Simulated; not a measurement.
Given this structure:

```cif
data_structure
_symmetry_space_group_name_H-M 'P 1'
_symmetry_Int_Tables_number 1
_cell_length_a 2.9700
_cell_length_b 2.9700
_cell_length_c 3.0700
_cell_angle_alpha 90.000
_cell_angle_beta 90.000
_cell_angle_gamma 120.000
_cell_volume 23.45
loop_
_atom_site_label
_atom_site_type_symbol
_atom_site_fract_x
_atom_site_fract_y
_atom_site_fract_z
_atom_site_occupancy
Cr1 Cr 0.00000 0.00000 0.00000 1
B1 B 0.33333 0.66667 0.50000 1
B2 B 0.66667 0.33333 0.50000 1
```

> Summarise the structure in words.

Chemical formula CrB2. The symmetry is that of P6/mmm (No. 191), on a primitive hexagonal lattice. It belongs to the family called AlB₂ type. The cell has 3 atoms, namely 1 Cr, 2 B. Cr is coordinated by twelve B at 2.30 Å. B is linked to six Cr and three B (2.30 Å to Cr, 1.71 Å to B). Some metal-metal contacts may not be counted. The bonds build a three-dimensional framework.

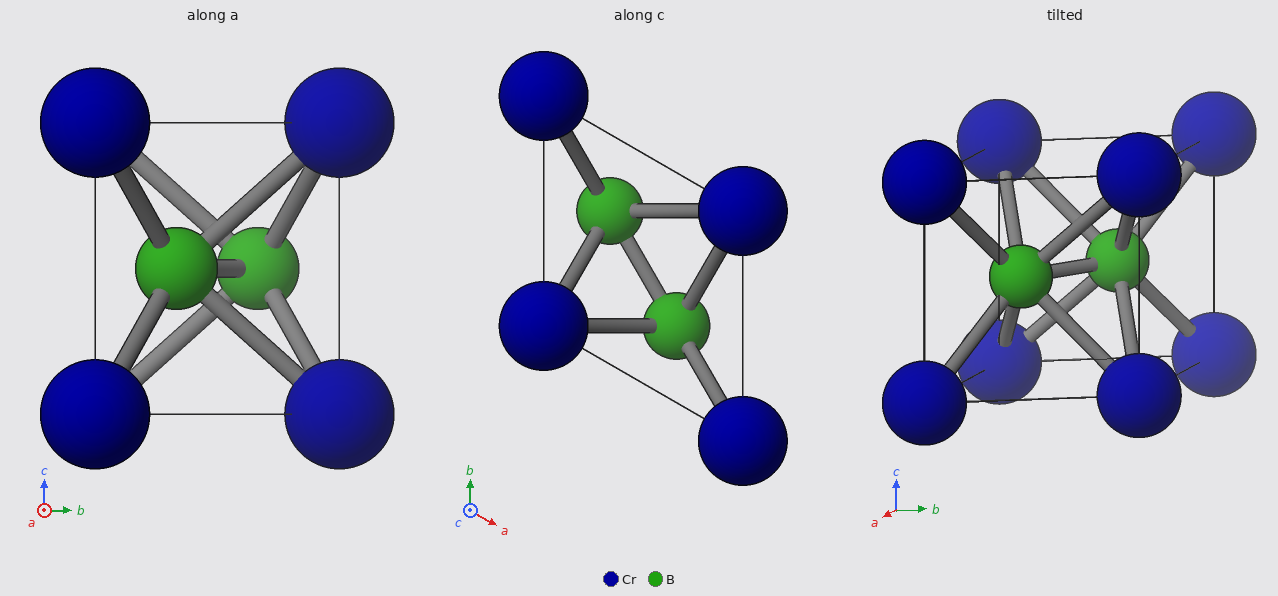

An orthographic ball-and-stick view of the structure, along the a axis, along the c axis and slightly off an axis. Lines trace the edges of the conventional unit cell. Colours: chromium blue, boron green.

The model was built from a structure as deposited in the Crystallography Open Database. Earlier steps of the study may have refined or changed the cell and positions. It was the input of a calculation with the program.

The PBE single point behind this (3 atoms in its input) took 1.5 s of wall time on one thread of Intel Xeon 6975P-C (Granite Rapids), with a peak memory of 0.33 GiB. Command: `dft run input.yaml --threads 1 --pin off --max-ram 2560MiB --backend cpu --events-out ev --progress --plain --runs-dir out`. The host was shared, so the time is rough. The program was a development build.
